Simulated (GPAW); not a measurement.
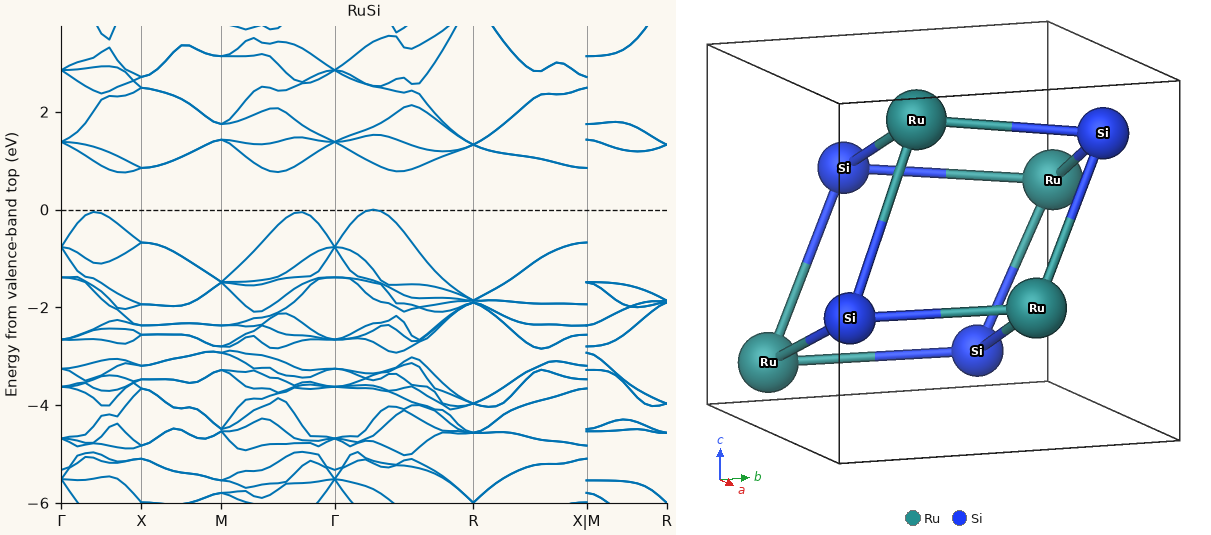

Band structure, beside the structure. Energies are counted from the top of the valence band.

System: RuSi, space group P2_13 (No. 198), 8 atoms in the cell; cubic a = 4.709 Å.

Level of theory: PBE, Ru d U = 5.3 eV, GPAW PAW data sets (gpaw-data 1.2.1), no spin polarisation, no spin-orbit coupling, 4×4×4 k mesh, 600 eV cutoff, Fermi-Dirac smearing of 0.05 eV; code GPAW 26.7.0.

> Read off the fundamental gap and say whether it is direct.

The material is gapped. The gap along this path is 0.76 eV and indirect, from the valence-band top between Γ and R to the conduction-band bottom between Γ and X; the smallest direct gap is 0.91 eV, between Γ and R. At X the lowest conduction band lies only 0.09 eV higher.

> What are the direct gaps at X, Γ and R?

The direct gaps are 1.52 eV at X, 2.15 eV at Γ and 3.19 eV at R.

The cell comes from a database of computed structures, and whether it is the stable form of this composition wasn't checked.

Timing: the PBE+U band structure behind this (8 atoms in its input) took 6.7 min of wall time on one thread of Arm Neoverse V1. The host was shared with other jobs, which can slow a run.
